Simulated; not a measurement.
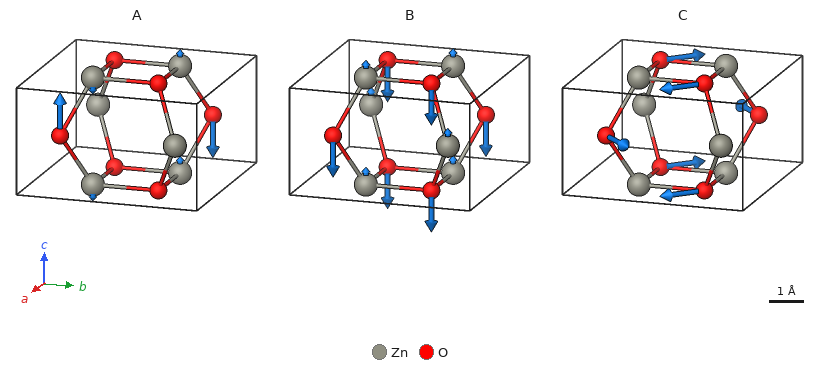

Modes of a crystal of ZnO, space group P4₂/mnm (No. 136), at the zone centre (one member of each degenerate set). The blue arrows give the relative displacements of the atoms. The picture is a ball-and-stick view of the cell of the calculation, seen slightly off an axis.

These are results of DFT PBE, scalar-relativistic, plane waves, PAW, not measurements.

Frequencies are those without the non-analytic (LO–TO) term.

### Which are infrared-active and which Raman-active?

A is E_g, Raman-active by symmetry (436 cm⁻¹). B is A₂u, infrared-active by symmetry (411 cm⁻¹). C is A₂g, silent by symmetry (neither infrared- nor Raman-active) (410 cm⁻¹). The crystal has a centre of inversion, so no mode is both.

Timing: the PBE phonon run behind this took 34 min of wall time on one thread of Arm Neoverse V1, with a peak memory of 2.3 GiB. The host was shared, and the program was a development build.
